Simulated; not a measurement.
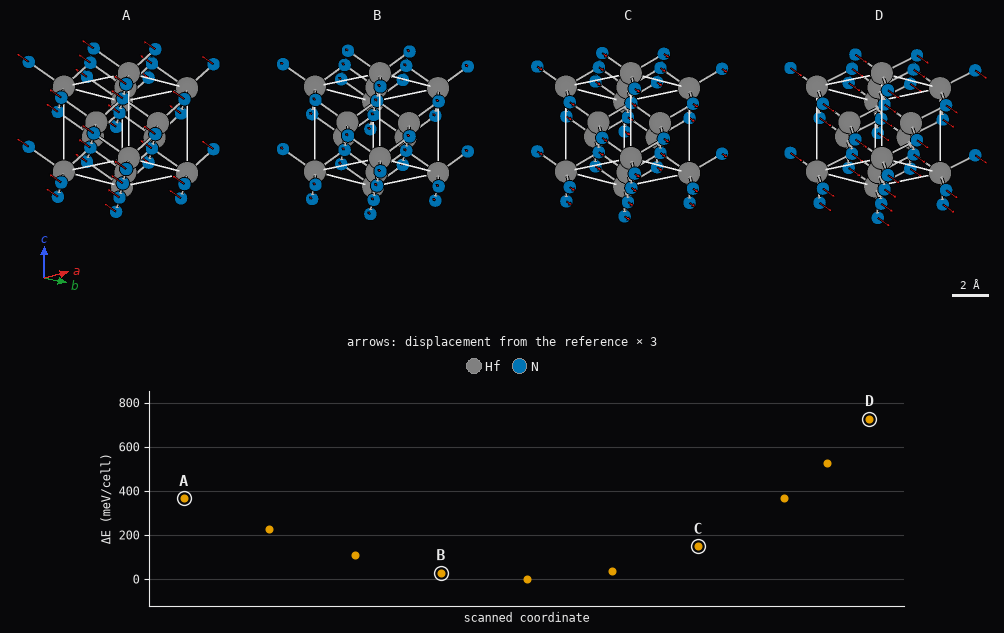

A scan of solid HfN (F-43m) along one coordinate. The picture is a ball-and-stick view of the conventional cell (4 times the calculation's cell), seen from a free direction. Red arrows: displacements from the reference. Lengths and directions refer to the drawn axes.

Method: DFT LDA, scalar-relativistic, plane waves, PAW. Set-up: plane-wave cutoff 420 eV; k-point mesh 16 × 16 × 16; occupations gaussian; smearing width 0.15 eV; no spin polarisation. Energies (free energies at the smearing named) are counted from the cell as listed in its source, which wasn't relaxed.

**What is being scanned?**

The whole N sublattice is shifted rigidly, towards the nearest copy of atom 1 (Hf) at 2.126 Å, all else fixed. In the frames the displacement is −0.30 Å (A), −0.075 Å (B), 0.15 Å (C), 0.30 Å (D). Of the computed points the lowest is at the displacement 0.00 Å, 0 meV/cell. The end points stand at 365 meV/cell (−0.30 Å) and 728 meV/cell (0.30 Å). The curvature at zero is about 11 eV/Å² per cell. The well is lopsided: at ±0.3000 Å the energy is 2.0 times higher on the positive side. At the highest point the shortest interatomic distance is 1.83 Å, against 2.13 Å in the reference. The distortion takes the space group from F-43m to R3m.

Cost: 10 of the runs behind this (LDA single point; inputs of 2 atoms) needed 9.8 to 26 s of wall time each (median 20 s), on one thread of Intel Xeon at 2.7 GHz. Launch command: `dft run input.yaml --threads 1 --pin off --max-ram 2560MiB --backend cpu --events-out ev --progress --plain --runs-dir out`. The hosts were shared with other jobs. The program was a development build.
